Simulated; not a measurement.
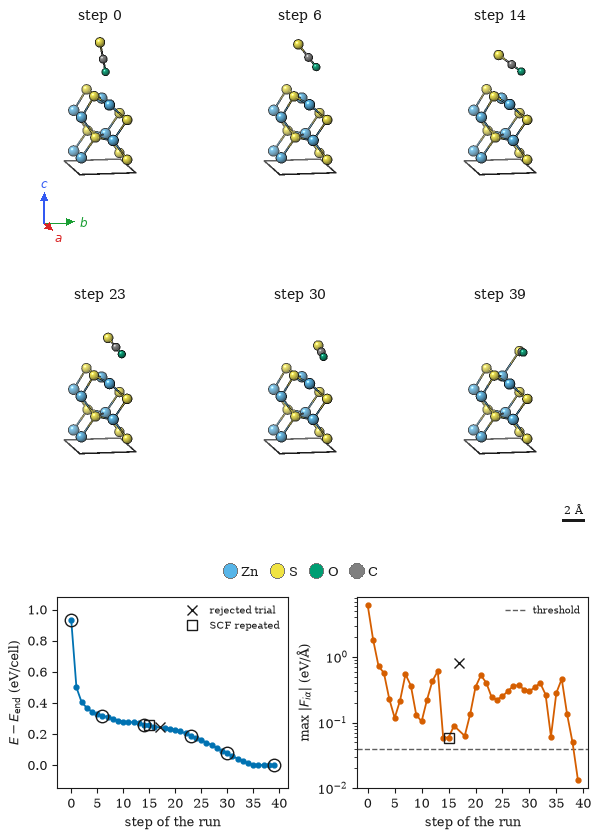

Frames of a constrained relaxation of a slab of composition Zn₈CS₉O (cut from the F-43m phase), marked on the history of the run. A ball-and-stick model of the cell of the calculation, outlined in the plane, without the vacuum (origin shifted), seen slightly off an axis.

Case: 1 COS a cell, tilted, over a bridge Zn-Zn site. The slab is the (1 1 0) face of ZnS with COS on it. 8 atoms are held fixed.

Level of theory: DFT PBE+D3(BJ), scalar-relativistic, plane waves, PAW.

The input:
```yaml
crystal:
  lattice:
    - [7.6016913789, 0.0, 0.0]
    - [0.0, 5.3752075225, 0.0]
    - [0.0, 0.0, 26.4831685342]
  atoms:
    - { symbol: Zn, position: [0.25, 0.5, 0.3020786576] }
    - { symbol: Zn, position: [0.75, 0.5, 0.3020786576] }
    - { symbol: S, position: [0.5, 0.25, 0.3020786576] }
    - { symbol: S, position: [0.0, 0.25, 0.3020786576] }
    - { symbol: Zn, position: [0.5, 0.0, 0.3738383053] }
    - { symbol: Zn, position: [0.0, 0.0, 0.3738383053] }
    - { symbol: S, position: [0.75, 0.75, 0.3738383053] }
    - { symbol: S, position: [0.25, 0.75, 0.3738383053] }
    - { symbol: Zn, position: [0.75, 0.502526432, 0.4487528411] }
    - { symbol: Zn, position: [0.25, 0.502526432, 0.4487528411] }
    - { symbol: S, position: [0.0, 0.2521497383, 0.4460771613] }
    - { symbol: S, position: [0.5, 0.2521497383, 0.4460771613] }
    - { symbol: Zn, position: [0.0, -0.0659966954, 0.5025409368] }
    - { symbol: Zn, position: [0.5, -0.0659966954, 0.5025409368] }
    - { symbol: S, position: [0.25, 0.7308736303, 0.5232235434] }
    - { symbol: S, position: [0.75, 0.7308736303, 0.5232235434] }
    - { symbol: O, position: [0.75, -0.0659966954, 0.6093159608] }
    - { symbol: C, position: [0.726893334, -0.1033538268, 0.654944942] }
    - { symbol: S, position: [0.6968104314, -0.1519969881, 0.714360038] }
basis:
  ecutwfc: 420
kpoints:
  mp_grid: { grid: [2, 3, 1] }
hamiltonian:
  xc: pbe
  dispersion: d3bj
scf:
  occupations: { method: gaussian, width: 0.05 }
output:
  forces: true
  eigenvalues: true
  write_density: true
  write_potential: true
  elf: true
  volumetric_format: npy
relax:
  adjacent_minimum: "off"
  f_tol: 0.04
  max_steps: 100
  constraints: [{ sites: [0, 1, 2, 3, 4, 5, 6, 7] }]
efield:
  axis: 3
  dipole_correction: true
  ramp_width: 0.04
```

Launched with:
```bash
dft run input.yaml --threads 4 --pin off --max-ram 10240MiB --backend cpu --events-out ev --progress --plain --runs-dir out
```

Q: What happens along the run?

A: S19 moves most: 4.17 Å at 40° to the normal (−c side). Largest moves by element: S 4.17 Å, C 2.33 Å, O 1.74 Å, Zn 0.12 Å. The cell doesn't change. Some distances before and after: Zn14–S19 5.824 → 2.847 Å, O17–C18 1.237 → 1.165 Å, C18–S19 1.611 → 1.574 Å, S12–Zn14 2.272 → 2.285 Å. Bond angles that change, for instance: Zn9–S16–Zn14 92.8° → 96.5°, Zn5–S12–Zn14 95.9° → 99.3°, Zn10–S15–Zn14 92.8° → 95.6°. After 37 accepted moves (39 points after the start) the energy has fallen by 0.934 eV per cell of the calculation. Largest force component left free by the constraints: 6.1 eV/Å at the start, 0.013 eV/Å at the end. The line search rejected the trial step at point 17 of the run, counted from 0. 1 step only repeated the SCF at the same geometry. Cost: 14 min on 4 threads of Arm Neoverse V1 (shared host), peak memory 1.9 GiB. From step 0 to 6: O17 moves most (1.11 Å), energy −0.619 eV per cell of the calculation. From step 6 to 14: S19 moves most (1.10 Å), energy −55.7 meV per cell of the calculation. From step 14 to 23: S19 moves most (1.11 Å), energy −68.4 meV per cell of the calculation. From step 23 to 30: S19 moves most (1.34 Å), energy −0.115 eV per cell of the calculation. From step 30 to 39: S19 moves most (1.01 Å), energy −75.6 meV per cell of the calculation.

| step | E − E(0), meV/atom | largest force component, eV/Å | note |
| --- | --- | --- | --- |
| 0 | 0.00 | 6.0957 |  |
| 1 | -22.81 | 1.8312 |  |
| 2 | -27.80 | 0.7276 |  |
| 3 | -29.71 | 0.5698 |  |
| 4 | -31.07 | 0.2281 |  |
| 5 | -31.96 | 0.1176 |  |
| 6 | -32.56 | 0.2169 |  |
| 7 | -32.74 | 0.5441 |  |
| 8 | -33.40 | 0.3659 |  |
| 9 | -34.01 | 0.1309 |  |
| 10 | -34.34 | 0.1041 |  |
| 12 | -34.61 | 0.4301 |  |
| 13 | -34.77 | 0.6130 |  |
| 15 | -35.50 | 0.0590 | same geometry, SCF repeated |
| 16 | -36.15 | 0.0893 |  |
| 18 | -36.47 | 0.0626 |  |
| 19 | -36.78 | 0.1335 |  |
| 21 | -37.68 | 0.5256 |  |
| 22 | -38.35 | 0.4037 |  |
| 24 | -39.84 | 0.2238 |  |
| 25 | -40.63 | 0.2516 |  |
| 27 | -42.32 | 0.3601 |  |
| 28 | -43.25 | 0.3714 |  |
| 30 | -45.16 | 0.3014 |  |
| 31 | -46.03 | 0.3447 |  |
| 33 | -47.60 | 0.2676 |  |
| 34 | -48.52 | 0.0612 |  |
| 36 | -48.99 | 0.4618 |  |
| 37 | -49.10 | 0.1331 |  |
| 39 | -49.13 | 0.0134 |  |

Limits of the set-up: the periodic images lie only 5.4 Å apart, so the values are limited by the cell's size.
